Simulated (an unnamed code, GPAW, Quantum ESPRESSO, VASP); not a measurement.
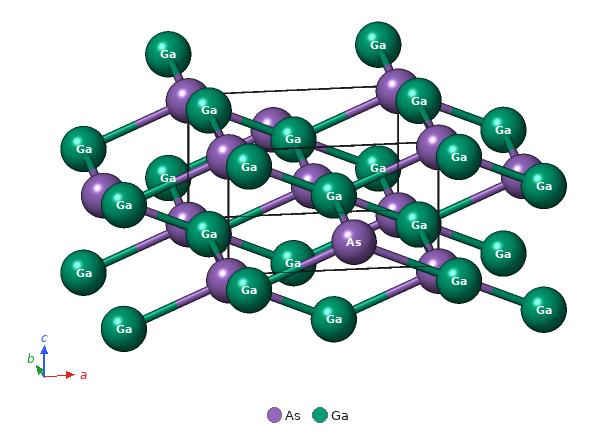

GaAs, space group Imm2 (No. 44), a = 4.956 Å, b = 5.263 Å, c = 2.970 Å, α = 90.00°, β = 90.00°, γ = 90.00° (19.37 Å³/atom). Ball-and-stick drawing of the structure, looking slightly off an axis. The frame is the conventional unit cell; atoms at its boundary are shown with their periodic copies. Periodic images bonded to atoms of the box are shown as well. The cell is a structure listed in the Materials Project. Other forms of this composition are known.

The cell was scaled uniformly, at fixed shape and fractional positions, in five programs or potential sets. Alike in all runs: functional PBE; k mesh 10 × 10 × 10 on the run's cell of 2 atoms; occupations fermi-dirac, width 0.05 eV; no spin polarisation; no spin-orbit coupling.

Energies from VASP (PBE potentials, release 64 As, Ga_d):

| volume (Å³/atom) | E − E(lowest point) (meV/atom) |
| --- | --- |
| 18.205 | 15.94 |
| 18.592 | 6.87 |
| 18.979 | 1.68 |
| 19.367 | 0.00 |
| 19.754 | 1.47 |
| 20.141 | 5.75 |
| 20.529 | 12.54 |

Q: What equilibrium volume and bulk modulus do these points give?

A: V0 = 19.37 Å³/atom, B0 = 64.8 GPa and B0′ = 4.4. V0 lies 0.0 % above the volume of the cell as given.

The same fit in all programs:

```tsv
program	V0 (Å³/atom)	B0 (GPa)	B0′
VASP (PBE potentials, release 64 As, Ga_d)	19.37	64.8	4.4
unnamed-code LAPW (all-electron)	19.33	64.7	4.4
GPAW (PAW data 1.2.1)	19.37	66.9	4.5
unnamed code (unnamed-code PAW soft_1)	?	?	?
Quantum ESPRESSO (SSSP 1.3 efficiency)	19.35	64.9	4.4
```

Q: Estimate the row of the unnamed code (unnamed-code PAW soft_1).

A: V0 = 19.33 Å³/atom, B0 = 64.6 GPa and B0′ = 4.4. The other rows span 19.33 to 19.37 Å³/atom and 64.7 to 66.9 GPa.

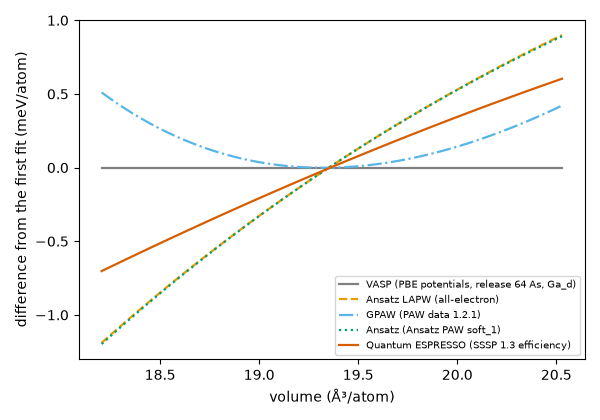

Each fitted curve, counted from its own minimum, less that of VASP (PBE potentials, release 64 As, Ga_d). With one functional throughout, the spread comes from potentials, basis sets and numerical settings; B0′ is uncertain by a few tenths over so narrow a range.

Caveat: the cell was scaled at fixed shape and fractional positions, which overstates the stiffness of a crystal with free parameters, most of all of layers and chains.

Wall times with 2 atoms in the input: PBE equation of state in the unnamed code (2 runs), 60 s to 10 min each on one thread. They ran on various Arm Neoverse and Intel Xeon processors. Each time covers all that its run computed. The hosts were shared, and the unnamed code was a development build. Quantum ESPRESSO was version 7.5.
